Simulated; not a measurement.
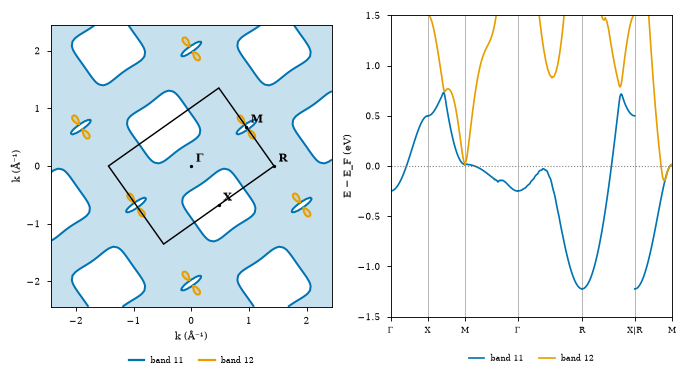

YMg (Pm-3m): cut through the Fermi surface in the plane through Γ, R and M, filled states shaded, and the bands that cross the Fermi level.

The calculation used DFT LDA, scalar-relativistic, plane waves, PAW; levels and slopes on a dense k mesh at the converged density. No spin polarisation. k mesh for the levels: 32×32×32. The geometry was not relaxed.

> For each band, read its level at the labelled points (eV from the Fermi level).

| band | Γ | R | M | X |
| --- | --- | --- | --- | --- |
| band 11 | −0.25 | −1.22 | +0.01 | +0.50 |
| band 12 | above | above | +0.01 | above |

Negative values are filled states; "above" and "below" lie outside the plotted window.

Spin-orbit coupling is left out; with Y it can split, shift or remove sheets.

The run behind this (2 atoms in its input) needed 34 s of wall time on one thread of Arm Neoverse V2, with a peak memory of 0.71 GiB. The host was shared, so the time is rough. The program was a development build.
